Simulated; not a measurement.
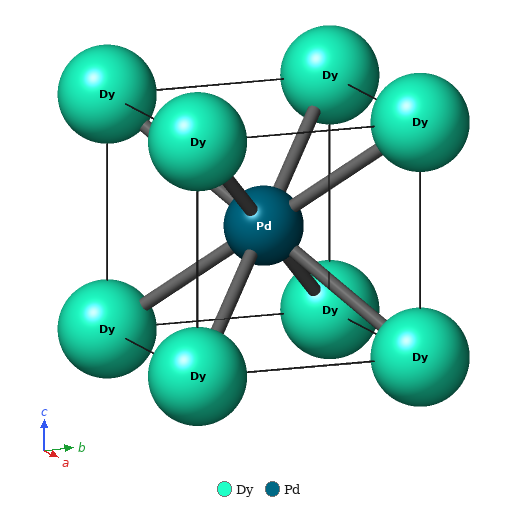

Drawn in the ball-and-stick manner and seen slightly off an axis. The wireframe shows the conventional unit cell.

A stick is drawn for Dy–Pd up to 3.38 Å (cut-off distances).

### What is the formula unit?

DyPd. The cell holds 1 Dy, 1 Pd, counting shared atoms by their share.

### Give the crystal system and centring.

Primitive cubic.

### What space-group symmetry does the structure have?

Pm-3m (No. 221), with Dy on 1a and Pd on 1b.

### What structure family is shown?

Caesium chloride (CsCl, B2) type.

### What lies around Pd?

Each Pd has eight Dy in a cubic arrangement.

### How do the bonded atoms link up through the crystal?

The bonds build a three-dimensional framework.

The cell started as a structure as deposited in the Crystallography Open Database. Earlier steps of the study may have refined or changed the cell and positions. It was the input of a calculation with the program.

The run behind this (2 atoms in its input) took 12 min (wall time) on one thread (processor not recorded). The program was a development build.
